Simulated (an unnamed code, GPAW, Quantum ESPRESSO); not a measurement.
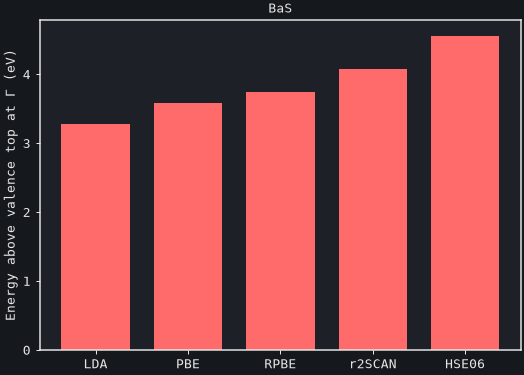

Lowest conduction level at Γ, counted from the valence-band top at Γ, by several methods on one cell of rocksalt BaS, space group Fm-3m, 2 atoms in the primitive cell; cubic a = 6.430 Å. All runs are without spin-orbit coupling and carry no moments. The smallest gap lies off these points.

```csv
method,program,Γ (eV)
LDA,unnamed code,3.28
PBE,unnamed code,3.59
RPBE,GPAW,3.75
r2SCAN,Quantum ESPRESSO,4.08
HSE06,unnamed code,4.56
```

One method is left out: PBE0. Predict its row. It was run as: PBE0, unnamed-code PAW, 4×4×4 k mesh, 420 eV cutoff, Fermi-Dirac smearing of 0.05 eV (unnamed code).

PBE0 keeps the long-range exact exchange that HSE06 screens off, so it lies above HSE06, here by 0.68 eV at Γ. PBE0 gives 5.24 eV at Γ, which is +1.65 eV from PBE at Γ.

How do the methods rank at Γ?

From low to high: LDA 3.28, PBE 3.59, RPBE 3.75, r2SCAN 4.08, HSE06 4.56, PBE0 5.24 eV.

Settings. LDA: unnamed-code PAW, 7×7×7 k mesh, 420 eV cutoff, Fermi-Dirac smearing of 0.05 eV (unnamed code). PBE: unnamed-code PAW, 7×7×7 k mesh, 420 eV cutoff, Fermi-Dirac smearing of 0.05 eV (unnamed code). RPBE: RPBE with D4 dispersion, the program's PAW data sets (release 1.2.1) made for this functional, 7×7×7 k mesh, 600 eV cutoff, Fermi-Dirac smearing of 0.05 eV (GPAW 26.7.0). r2SCAN: SG15 PBE 1.2, 5×5×5 k mesh, 707 eV cutoff, Fermi-Dirac smearing of 0.05 eV (Quantum ESPRESSO 7.5). HSE06: unnamed-code PAW, 4×4×4 k mesh, 420 eV cutoff, Fermi-Dirac smearing of 0.05 eV (unnamed code).

These are six of the 8 methods that were run on this cell. Runs that lie over 0.07 eV from the median of the programs for their method weren't drawn. The runs come from different programs and meshes, which adds differences of its own. Spin-orbit coupling is left out, which matters for Ba. LDA, GGA and most meta-GGA functionals understate gaps. LDA, HSE06 and PBE0: the PAW data sets were made with another functional. HSE06 and PBE0: the k mesh is coarse, so the values aren't converged, least of all with exact exchange. RPBE: the grids may change between steps. r2SCAN: the potentials were made for another functional. Over all k points computed the smallest gap is 2.09 eV in LDA, 2.29 eV in PBE, 2.37 eV in RPBE, 2.70 eV in r2SCAN, 3.14 eV in HSE06 and 3.84 eV in PBE0, and a mesh with an odd division can miss a smaller one.

Wall-clock times with 2 atoms in the input: PBE single point in the unnamed code, 1.1 s on one thread; LDA single point in the unnamed code, 1.1 s on one thread; PBE0 single point in the unnamed code, 7 s on one NVIDIA H100 GPU, with 2 threads; HSE06 single point in the unnamed code, 13 s on one NVIDIA H100 GPU, with 2 threads. They ran on various AMD EPYC, Arm Neoverse and Intel Xeon processors, plus one NVIDIA H100 GPU for 2 of the runs. Each time covers all that its run computed. The hosts were shared with other jobs. The unnamed code was a development build.
